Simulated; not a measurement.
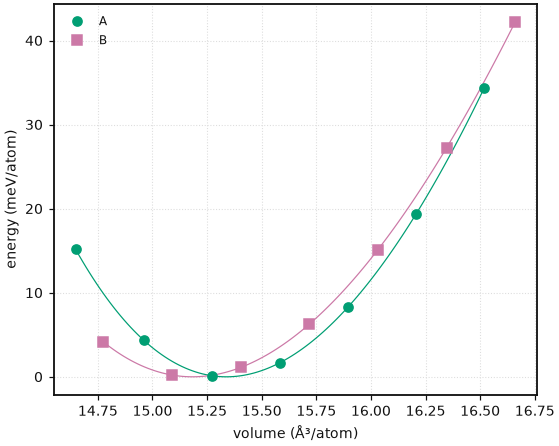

The figure compares two calculations of the energy against volume, each curve from its own zero. The first is for ZnAu, space group Pm-3m (No. 221).

The cell holds 2 atoms.

Computed with an electronic-structure code: all-electron LAPW DFT, no spin polarisation; energies at scaled volumes of the given cell, shape and fractions fixed, counted from the fit's minimum, third-order Birch-Murnaghan fit. Level: PBEsol.

| setting | value |
| --- | --- |
| k mesh | 8×8×8 |
| occupations | Fermi–Dirac |
| smearing width | 0.05 eV |
| potentials | all electron LAPW, scalar relativistic |
| program settings | basis error eV/atom 0.0005 |

In the second, Au is replaced by Ag on all its sites, which gives ZnAg in the same structure.

**Which of A and B is the second calculation, and what did the change do?**

B. The equilibrium volume falls from 15.34 to 15.18 Å³/atom (−1.0 %) and the bulk modulus falls from 142 to 115 GPa (−19 %).

For ZnAu, limits of the calculation: spin-orbit coupling left out, heavy elements.

V0 and the bulk modulus come from third-order Birch–Murnaghan fits.

Of two timed runs behind this (PBEsol equation of state; inputs of 2 atoms), the shorter took 71 s of wall time and the longer 2.1 min, on one thread of AMD EPYC 7R13 (Zen 3) or AMD EPYC 7R43 (Zen 3). The hosts were shared, so the times are rough. The program was a development build.
